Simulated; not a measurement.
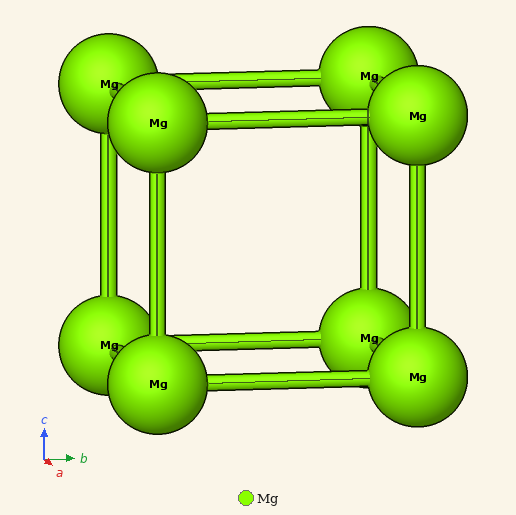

We look at a ball-and-stick model of the crystal slightly off an axis. The edges of the conventional unit cell are marked.

Q: What is the number of atoms per cell?

A: 1 (magnesium), counting shared atoms by their share.

Q: To which lattice type does it belong?

A: Primitive cubic.

Q: Give the space group.

A: Pm-3m (No. 221), with Mg on 1a.

Q: Name the structure type.

A: Simple cubic (α-Po type).

Q: How do the bonded atoms link up through the crystal?

A: The bonds build a three-dimensional framework.

Starting structure: a structure based on an entry of the Materials Project. The geometry comes from a coarse first relaxation with DFT PBE, scalar-relativistic, plane waves, PAW.

Cost: the PBE cell relaxation behind this needed 5.6 s (wall time) on 2 threads of Arm Neoverse N1, with a peak memory of 0.28 GiB. The host was shared with other jobs. The program was a development build.
